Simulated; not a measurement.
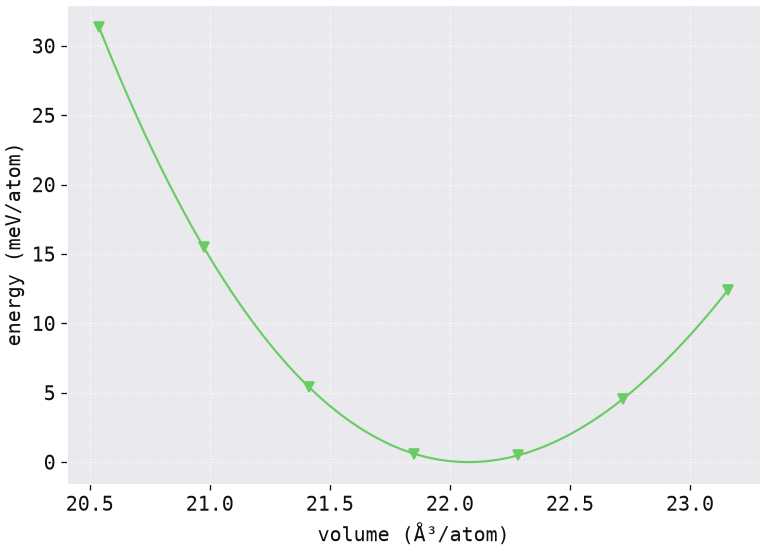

The figure shows the energy against volume for GdS, space group Fm-3m (No. 225).

Cell as given: a = 3.954 Å, b = 3.954 Å, c = 3.954 Å, α = 60.00°, β = 60.00°, γ = 60.00°; 2 atoms.

Computed with an electronic-structure code: plane-wave DFT, collinear spins; energies at scaled volumes of the given cell, shape and fractions fixed, counted from the fit's minimum, third-order Birch-Murnaghan fit. Level: PBE, collinear spin.

k mesh 8×8×8; occupations Fermi–Dirac; smearing width 0.05 eV; potentials built-in PAW; wave cutoff 420 eV; density cutoff 1680 eV.

This calculation gives: equilibrium volume 22.08 Å³/atom and bulk modulus 82.0 GPa.

Now S is replaced by Te on all its sites, which gives GdTe in the same structure. The second calculation uses k mesh 7×7×7. What happens?

The equilibrium volume rises from 22.08 to 30.70 Å³/atom (+39 %) and the bulk modulus falls from 82.0 to 52.3 GPa (−36 %).

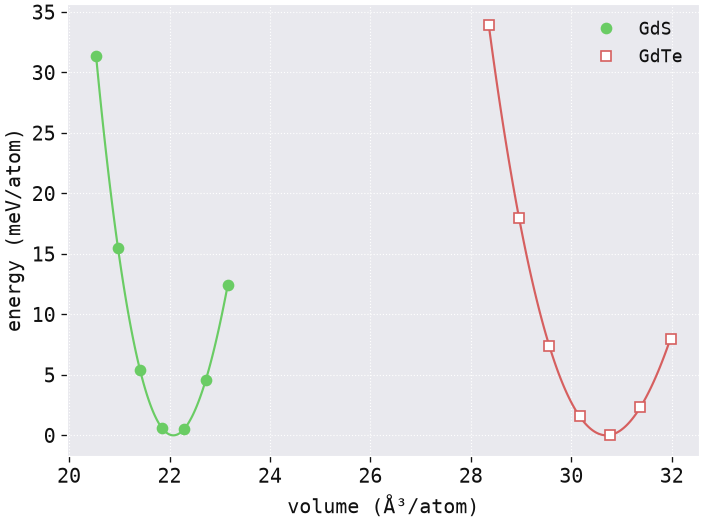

The two results together.

V0 and the bulk modulus come from third-order Birch–Murnaghan fits.

Timing: of two timed runs behind this (PBE equation of state; inputs of 2 atoms), the shorter took 12 s of wall time and the longer 20 s, on 2 threads of Arm Neoverse V2 or Intel Xeon 6975P-C (Granite Rapids). The hosts were shared, and the program was a development build.
